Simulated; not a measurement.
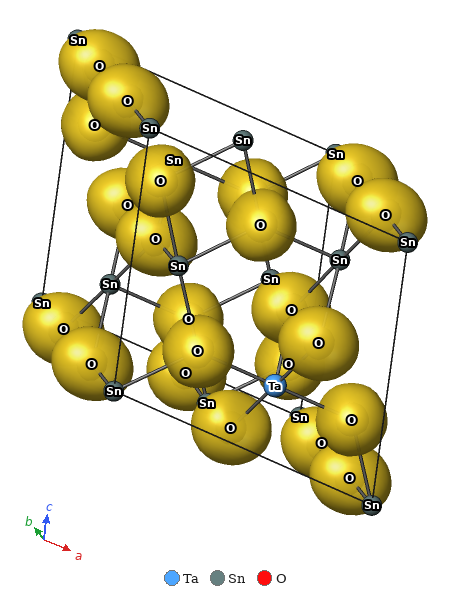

Figure. TaSn₇O₁₆ (cell with a defect). Isosurface of the ELF at 0.7 (yellow), seen slightly off an axis. Core shells and regions of very low density are left out. Sticks mark near contacts.

The program warned that a starting moment wasn't kept; spin-polarised, but the moments vanished.

All numbers below come from DFT PBE, scalar-relativistic, plane waves, PAW.

In a PAW calculation such maps are meaningful between the atoms, not at the nuclei.

```
Ta Sn O
1.0
    -4.82719    4.82719    0.00000
    -4.82719   -4.82719    0.00000
     4.82719    0.00000    6.47630
Ta Sn O
1 7 16
Direct
  0.62500 0.12500 0.25000
  0.87624 0.37624 0.75248
  0.12500 0.62500 0.25000
  0.37376 0.87376 0.74752
  0.99957 0.99957 0.99915
  0.25043 0.25043 0.50085
  0.50107 0.50107 0.00214
  0.74893 0.74893 0.49786
  0.92361 0.12500 0.25000
  0.18159 0.37589 0.75179
  0.43047 0.62500 0.25000
  0.67980 0.87411 0.74821
  0.32639 0.12500 0.25000
  0.57020 0.37589 0.75179
  0.81953 0.62500 0.25000
  0.06841 0.87411 0.74821
  0.50662 0.19568 0.01324
  0.74338 0.43244 0.48676
  0.00049 0.69663 0.00097
  0.24951 0.94566 0.49903
  0.50662 0.81756 0.01324
  0.74338 0.05432 0.48676
  0.00049 0.30434 0.00097
  0.24951 0.55337 0.49903
```

Q: Describe the localisation domains.

A: The surface consists of 16 regions wrapped around O (the valence shell of each), counted in one cell of 24 atoms. Regions shared between cells count once.

Values along some short contacts:
Ta–O (2.00 Å): the ELF peaks at about 0.80 in the valence shell of O, 0.6 Å from its nucleus, and drops to about 0.20 between the two atoms: no localised pair shows between them. Sn–O (2.07 Å): the ELF peaks at about 0.80 in the valence shell of O, 0.6 Å from its nucleus, and is about 0.25 at the midpoint (no shared electron pair shows on this line).

Q: Metal or insulator at this level of theory?

A: It is gapless in this calculation (a metal or semimetal).

Cost: the PBE relaxation behind this (24 atoms in its input) took 88 s (wall time) on 8 threads of Arm Neoverse V2, with a peak memory of 1.8 GiB. Launch command: `dft run input.yaml --threads 8 --pin off --max-ram 16384MiB --backend cpu --events-out ev --progress --plain --runs-dir out`. The host was shared, so the time is rough. The program was a development build.
